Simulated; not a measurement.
**Geometry relaxation, with input and output: TaO₂ (part 2 of 2)**

TaO₂ (P4₂/mnm, 6 atoms in the cell); DFT PBEsol, scalar-relativistic, plane waves, PAW, no spin polarisation; cutoff 420 eV, 8×8×12 k-mesh, Gaussian smearing of 0.1 eV. The structure derives from a Materials Project entry. It belongs to a series of runs on one base structure; here: relaxed functional: PBEsol.

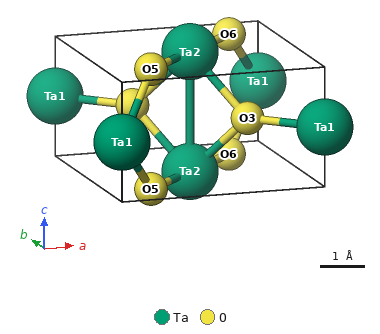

The geometry at step 5 of the log (ball-and-stick view of the cell of the calculation, seen slightly off an axis; atoms are numbered from 1 in the order of the input).

```
basis re-selected at this cell: Δ(F+E_penalty+E_count) = +1.945e-4 eV, ΔP = -0.002 GPa vs the last step (what re-selecting the basis moved, of the pressure what is left beyond the Pulay correction that the steps carried, after the strain that the cell walked since its last selection, with what the two solves' SCF thresholds leave and, on support functions, any second-order correction that the steps lacked; it is no measure of the basis error at this ecutwfc). This SCF's stress stands 1.04e-2 GPa from its target on what of the cell is left free (relax.cell.stress_tol is 5.00e-2 GPa) and its largest allowed force component is 5.53e-5 eV/Å (relax.f_tol is 1.00e-2 eV/Å): within both
SCF converged after 5 iterations
Free energy (F): -21862.047033 eV
Harris-Foulkes:  -21862.047033 eV  (|F-HF|=0.00e0)
Internal energy: -21862.030603 eV  (E = F + TS)
E sigma→0 (E₀):  -21862.038818 eV
Entropy (-TS):   -0.016431 eV (-2.738 meV/atom)
Fermi energy:    13.725780 eV
--- Per-component energies (eV) ---
  E_band       = -335.385022
  E_kinetic    = 1432.020053
  E_local      = -2827.834823  (includes V_loc(G=0)·N_el)
  E_nonlocal   = 227.404117
  E_hartree    = 993.601691
  E_xc         = -724.068202
  E_vxc        = -779.867638  (∫ρ·V_xc dr)
  E_paw        = -17155.572817  (= ΣΔE_a)
  E_vpaw       = -374.320225  (= ΣTr[D̂ρ^β])
  E_aug_tail   = 0.010201  (compensation charges beyond the density's cutoff)
  E_ewald      = -3808.159267
  E_core_change = 0.568445  (= ΣΔE_core)
  E_smearing   = -0.016431  (= −TS)
  E_closure    = -0.000000  (closes the sum)
  Σ components = -21862.047033   (vs F -21862.047033, Δ=0.00e0)
--- Forces (eV/Å), atoms counted from 1 ---
  atom   1  Ta     0.00000000     0.00000000     0.00000000
  atom   2  Ta    -0.00000000     0.00000000     0.00000000
  atom   3  O      0.00005526    -0.00005526     0.00000000
  atom   4  O     -0.00005526     0.00005526     0.00000000
  atom   5  O      0.00005526     0.00005526     0.00000000
  atom   6  O     -0.00005526    -0.00005526     0.00000000
  max |Σ_I F_I| component: 1.52e-18 eV/Å
--- Stress (GPa, compression-positive) ---
       -0.010389       0.000000       0.000000
        0.000000      -0.010389       0.000000
        0.000000       0.000000      -0.003220
  P = ⅓ Tr σ = -0.0080 GPa (-0.080 kbar)
--- Band table (eV; the first three rows and the last of 105) ---
  k-point 0: bands = ["-55.8299", "-55.8243", "-22.6637", "-22.6637", "-22.3608", "-22.3608", "-21.9803", "-21.9488", "-7.5368", "-6.6208", "-5.5490", "-5.5490", "4.1620", "4.7014", "5.3657", "7.4920", "7.4920", "8.0134", "8.0134", "9.2415", "9.6881", "9.6881", "9.9682", "10.4636", "11.9609", "12.3494", "14.1744", "15.4812", "15.4812", "16.5891", "17.8791"]
  k-point 1: bands = ["-55.8260", "-55.8206", "-22.6546", "-22.6546", "-22.3500", "-22.3500", "-22.0502", "-22.0205", "-7.4479", "-6.5591", "-5.5918", "-5.5918", "4.3294", "4.8256", "5.4563", "7.1151", "7.1151", "8.3602", "8.3602", "8.8853", "9.5889", "9.5889", "9.5995", "10.4385", "12.2622", "12.6210", "14.1504", "15.3170", "15.3170", "16.9199", "17.8803"]
  k-point 2: bands = ["-55.8154", "-55.8105", "-22.6302", "-22.6302", "-22.3198", "-22.3198", "-22.2369", "-22.2122", "-7.2026", "-6.3952", "-5.7103", "-5.7103", "4.7860", "5.1543", "5.7235", "6.6510", "6.6510", "8.0971", "8.7433", "8.7433", "8.7790", "9.2697", "9.2697", "10.3315", "12.9953", "13.3358", "14.1133", "15.0519", "15.0519", "17.5871", "17.7350"]
  k-point 104: bands = ["-55.7703", "-55.7703", "-22.9438", "-22.9438", "-22.5358", "-22.5358", "-22.1874", "-22.1874", "-6.2690", "-6.2690", "-5.8924", "-5.8924", "5.7855", "5.7855", "5.9003", "5.9003", "6.8392", "6.8392", "7.0692", "7.0692", "9.0109", "9.0109", "9.7897", "9.7897", "14.3910", "14.3910", "14.7973", "14.7973", "18.0393", "18.0393", "19.9789"]
--- Relaxed structure (6 steps of the walk, 6 accepted, 2 SCFs on fresh bases) ---
  F+E_penalty+E_count = -21862.04703319 eV   max|allowed force component| = 5.526e-5 eV/Å   (the final SCF, on the basis selected at the relaxed cell)
  cell:  # Å, volume = 69.8792 Å³
    - [4.950970837822579, 4.380341018810107e-34, 0.0]
    - [4.525145680588953e-34, 4.950970837822579, 0.0]
    - [0.0, 0.0, 2.8508017611500005]
  atoms:
    - { symbol: Ta, position: [-2.120199065945731e-20, 3.99228973055738e-20, 0.5] }
    - { symbol: Ta, position: [0.5, 0.5, 0.0] }
    - { symbol: O, position: [0.7134372705592837, 0.28656272944071626, 0.5] }
    - { symbol: O, position: [0.28656272944071626, 0.7134372705592837, 0.5] }
    - { symbol: O, position: [0.21343727055928371, 0.21343727055928371, 0.0] }
    - { symbol: O, position: [0.7865627294407163, 0.7865627294407163, 0.0] }
```

### Trajectory as extended XYZ (Å, eV, eV/Å), 8 frames, from step=1 to step=8
```
6
Lattice="5.0071 0.0000 0.0000 0.0000 5.0071 0.0000 0.0000 0.0000 2.8761" Properties=species:S:1:pos:R:3:forces:R:3 step=1 energy=-21861.98428 pressure_GPa=-8.28
Ta    0.0000    0.0000    1.4381    0.0000   0.0000   0.0000
Ta    2.5036    2.5036    0.0000    0.0000   0.0000   0.0000
O     3.5787    1.4284    1.4381   -0.1294   0.1294   0.0000
O     1.4284    3.5787    1.4381    0.1294  -0.1294   0.0000
O     1.0752    1.0752    0.0000   -0.1294  -0.1294   0.0000
O     3.9320    3.9320    0.0000    0.1294   0.1294   0.0000
6
Lattice="4.9507 0.0000 0.0000 0.0000 4.9507 0.0000 0.0000 0.0000 2.8299" Properties=species:S:1:pos:R:3:forces:R:3 step=2 energy=-21862.05209 pressure_GPa=2.22
Ta    0.0000    0.0000    1.4150    0.0000   0.0000   0.0000
Ta    2.4753    2.4753    0.0000    0.0000   0.0000   0.0000
O     3.5374    1.4133    1.4150   -0.0274   0.0274   0.0000
O     1.4133    3.5374    1.4150    0.0274  -0.0274   0.0000
O     1.0620    1.0620    0.0000   -0.0274  -0.0274   0.0000
O     3.8886    3.8886    0.0000    0.0274   0.0274   0.0000
6
Lattice="4.9523 0.0000 0.0000 0.0000 4.9523 0.0000 0.0000 0.0000 2.8513" Properties=species:S:1:pos:R:3:forces:R:3 step=3 energy=-21862.05477 pressure_GPa=-0.05
Ta    0.0000    0.0000    1.4256    0.0000   0.0000   0.0000
Ta    2.4762    2.4762    0.0000    0.0000   0.0000   0.0000
O     3.5356    1.4167    1.4256   -0.0430   0.0430   0.0000
O     1.4167    3.5356    1.4256    0.0430  -0.0430   0.0000
O     1.0595    1.0595    0.0000   -0.0430  -0.0430   0.0000
O     3.8928    3.8928    0.0000    0.0430   0.0430   0.0000
6
Lattice="4.9528 0.0000 0.0000 0.0000 4.9528 0.0000 0.0000 0.0000 2.8508" Properties=species:S:1:pos:R:3:forces:R:3 step=4 energy=-21862.05502 pressure_GPa=-0.04
Ta    0.0000    0.0000    1.4254    0.0000   0.0000   0.0000
Ta    2.4764    2.4764    0.0000    0.0000   0.0000   0.0000
O     3.5352    1.4176    1.4254   -0.0270   0.0270   0.0000
O     1.4176    3.5352    1.4254    0.0270  -0.0270   0.0000
O     1.0588    1.0588    0.0000   -0.0270  -0.0270   0.0000
O     3.8941    3.8941    0.0000    0.0270   0.0270   0.0000
6
Lattice="4.9524 0.0000 0.0000 0.0000 4.9524 0.0000 0.0000 0.0000 2.8514" Properties=species:S:1:pos:R:3:forces:R:3 step=5 energy=-21862.05518 pressure_GPa=0.00
Ta    0.0000    0.0000    1.4257    0.0000   0.0000   0.0000
Ta    2.4762    2.4762    0.0000    0.0000   0.0000   0.0000
O     3.5332    1.4192    1.4257    0.0002  -0.0002   0.0000
O     1.4192    3.5332    1.4257   -0.0002   0.0002   0.0000
O     1.0570    1.0570    0.0000    0.0002   0.0002   0.0000
O     3.8954    3.8954    0.0000   -0.0002  -0.0002   0.0000
6
Lattice="4.9524 0.0000 0.0000 0.0000 4.9524 0.0000 0.0000 0.0000 2.8514" Properties=species:S:1:pos:R:3:forces:R:3 step=6 energy=-21862.04693 pressure_GPa=-0.23
Ta    0.0000    0.0000    1.4257    0.0000   0.0000   0.0000
Ta    2.4762    2.4762    0.0000    0.0000   0.0000   0.0000
O     3.5332    1.4192    1.4257    0.0001  -0.0001   0.0000
O     1.4192    3.5332    1.4257   -0.0001   0.0001   0.0000
O     1.0570    1.0570    0.0000    0.0001   0.0001   0.0000
O     3.8954    3.8954    0.0000   -0.0001  -0.0001   0.0000
6
Lattice="4.9510 0.0000 0.0000 0.0000 4.9510 0.0000 0.0000 0.0000 2.8508" Properties=species:S:1:pos:R:3:forces:R:3 step=7 energy=-21862.04723 pressure_GPa=-0.01
Ta    0.0000    0.0000    1.4254    0.0000   0.0000   0.0000
Ta    2.4755    2.4755    0.0000    0.0000   0.0000   0.0000
O     3.5322    1.4188    1.4254    0.0000   0.0000   0.0000
O     1.4188    3.5322    1.4254    0.0000   0.0000   0.0000
O     1.0567    1.0567    0.0000    0.0000   0.0000   0.0000
O     3.8942    3.8942    0.0000    0.0000   0.0000   0.0000
6
Lattice="4.9510 0.0000 0.0000 0.0000 4.9510 0.0000 0.0000 0.0000 2.8508" Properties=species:S:1:pos:R:3:forces:R:3 step=8 energy=-21862.04703 pressure_GPa=-0.01
Ta    0.0000    0.0000    1.4254    0.0000   0.0000   0.0000
Ta    2.4755    2.4755    0.0000    0.0000   0.0000   0.0000
O     3.5322    1.4188    1.4254    0.0001  -0.0001   0.0000
O     1.4188    3.5322    1.4254   -0.0001   0.0001   0.0000
O     1.0567    1.0567    0.0000    0.0001   0.0001   0.0000
O     3.8942    3.8942    0.0000   -0.0001  -0.0001   0.0000
```

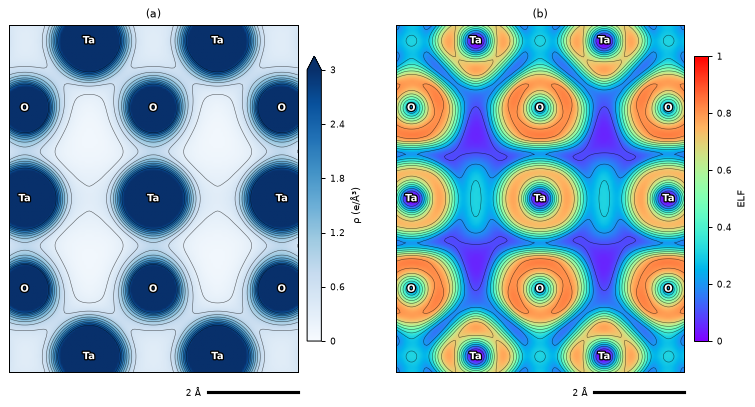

(a) valence charge density (pseudo); (b) ELF on the (110) plane of the conventional cell. The section cuts through Ta and O sites. Ta–O (2.01 Å): the density is about 0.84 e/Å³ at the midpoint; the ELF peaks at about 0.85 in the valence shell of O, 0.6 Å from its nucleus, and drops to about 0.20 between the two atoms (a polar contact without a shared pair, in a metal). Ta–Ta (2.85 Å): ρ is about 0.34 e/Å³ halfway; the ELF is about 0.30 at the midpoint; no shared electron pair. Ta–O (2.07 Å): ρ at the midpoint is about 0.71 e/Å³; the ELF peaks at about 0.80 in the valence shell of O, 0.6 Å from its nucleus, and drops to about 0.15 between the two atoms (no shared pair; the contact is polar). Away from the nuclei the density in this plane falls to 0.09 e/Å³ at its lowest. The strong features right at Ta lie inside the PAW spheres (semicore, d or f shells) and say nothing about bonding. In a PAW calculation such maps are meaningful between the atoms, not at the nuclei.

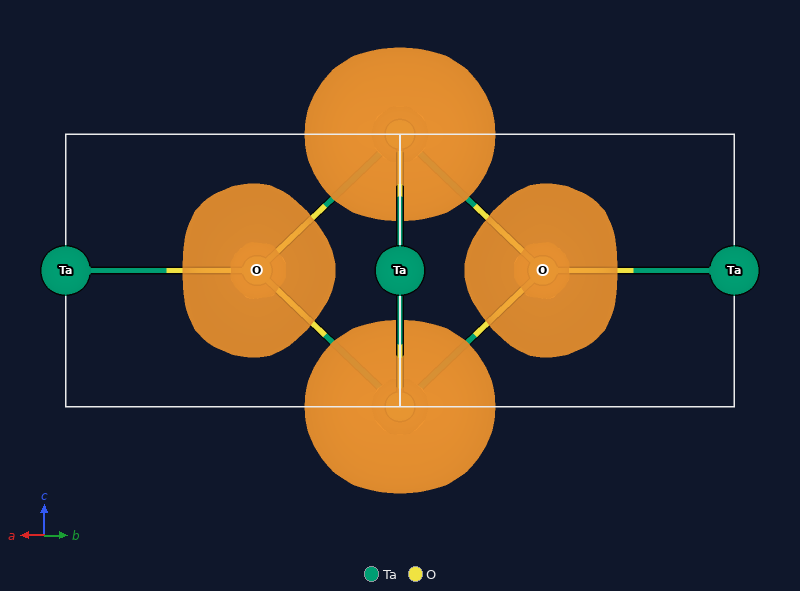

Isosurface of the electron localisation function at 0.6 (orange), seen along [110]. Only the valence region is drawn (cores and ρ < 0.01 e/Å³ removed). Sticks mark near contacts. The outline is the cell set on symmetry axes. Along the contacts the grid gives the following. Ta–O (2.01 Å): the ELF peaks at about 0.85 in the valence shell of O, 0.6 Å from its nucleus, and drops to about 0.20 between the two atoms; a polar contact without a shared pair, in a metal. Ta–Ta (2.85 Å): the ELF is about 0.30 at the midpoint (no shared electron pair).

This output came from the following input.

### The input
```yaml
crystal:
  lattice:
    - [5.007146, 0.0, 0.0]
    - [0.0, 5.007146, 0.0]
    - [0.0, 0.0, 2.876101]
  atoms:
    - { symbol: Ta, position: [0.0, 0.0, 0.5] }
    - { symbol: Ta, position: [0.5, 0.5, 0.0] }
    - { symbol: O, position: [0.714724, 0.285276, 0.5] }
    - { symbol: O, position: [0.285276, 0.714724, 0.5] }
    - { symbol: O, position: [0.214724, 0.214724, 0.0] }
    - { symbol: O, position: [0.785276, 0.785276, 0.0] }
basis:
  ecutwfc: 420
kpoints:
  mp_grid: { grid: [8, 8, 12] }
hamiltonian:
  xc: pbesol
scf:
  occupations: { method: gaussian, width: 0.1 }
output:
  forces: true
  stress: true
  eigenvalues: true
  write_density: true
  write_potential: true
  elf: true
  volumetric_format: npy
relax:
  adjacent_minimum: "off"
  f_tol: 0.01
  max_steps: 60
  cell: { stress_tol: 0.05 }
```

Launched with:
```bash
dft run input.yaml --threads 1 --pin off --max-ram 2560MiB --backend cpu --events-out ev --progress --plain --runs-dir out
```

### Summary

- outcome: converged
- space group (tolerance 0.01 Å): P4₂/mnm (136)
- electrons treated: 50
- free energy: −21862.0470 eV
- Fermi energy: 13.726 eV
- gap on the k-point mesh: none (metallic)
- pressure: −0.01 GPa
- final volume: 69.88 Å³
- largest force (length of the vector) at the end: under 0.001 eV/Å
- final cell: a = 4.951 Å, b = 4.951 Å, c = 2.851 Å, α = 90.00°, β = 90.00°, γ = 90.00°
- hardware: 1 thread of Intel Xeon @ 2.90GHz (Ice Lake), 192 GiB of memory available, shared host
- wall time: 2 min
- peak memory: 0.53 GiB

### Remarks

Spin–orbit coupling is left out, which matters for Ta.
